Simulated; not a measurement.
Crystal: GaAs, coordinates from a relaxation with DFT PBEsol, scalar-relativistic, plane waves, PAW.

```cif
data_structure
_symmetry_space_group_name_H-M 'F-43m'
_symmetry_Int_Tables_number 216
_cell_length_a 5.6583
_cell_length_b 5.6583
_cell_length_c 5.6583
_cell_angle_alpha 90.000
_cell_angle_beta 90.000
_cell_angle_gamma 90.000
_cell_volume 181.16
loop_
_atom_site_label
_atom_site_type_symbol
_atom_site_symmetry_multiplicity
_atom_site_Wyckoff_symbol
_atom_site_fract_x
_atom_site_fract_y
_atom_site_fract_z
_atom_site_occupancy
Ga1 Ga 4 a 0.00000 0.00000 0.00000 1
As1 As 4 d 0.25000 0.25000 0.75000 1
```

### What does its first Brillouin zone look like, and which path through it is standard?

It has a face-centred cubic lattice (cF; extended symbol cF2). The zone is a truncated octahedron in its combinatorial type: 14 faces (6 with 4 edges, 8 with 6 edges), 36 edges, 24 vertices. Path: Γ–X–U | K–Γ–L–W–X.

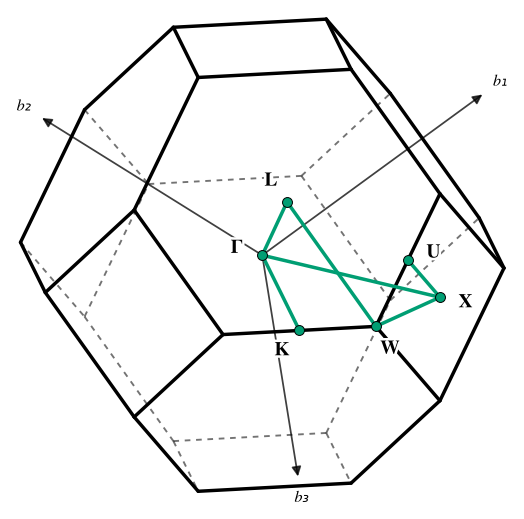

Labels and path follow the convention of Hinuma et al. (2017), as computed by seekpath; the arrows show the directions of the reciprocal primitive vectors b₁, b₂, b₃, in which coordinates are given; lengths include the factor 2π.

```json
{"point": "Γ", "k₁": "0", "k₂": "0", "k₃": "0", "length of k (1/Å)": "0.000"}
{"point": "X", "k₁": "1/2", "k₂": "0", "k₃": "1/2", "length of k (1/Å)": "1.110"}
{"point": "L", "k₁": "1/2", "k₂": "1/2", "k₃": "1/2", "length of k (1/Å)": "0.962"}
{"point": "W", "k₁": "1/2", "k₂": "1/4", "k₃": "3/4", "length of k (1/Å)": "1.242"}
{"point": "K", "k₁": "3/8", "k₂": "3/8", "k₃": "3/4", "length of k (1/Å)": "1.178"}
{"point": "U", "k₁": "5/8", "k₂": "1/4", "k₃": "5/8", "length of k (1/Å)": "1.178"}
```

Time and hardware: a run of the PBEsol cell relaxation behind this (2 atoms in its input) needed 1.8 s of wall time on 4 threads of AMD EPYC 9R45 (Zen 5), with a peak memory of 0.49 GiB. Command: `dft run input.yaml --threads 4 --pin off --max-ram 12288MiB --backend cpu --events-out ev --progress --plain --runs-dir out`. The host was shared with other jobs. The program was a development build.
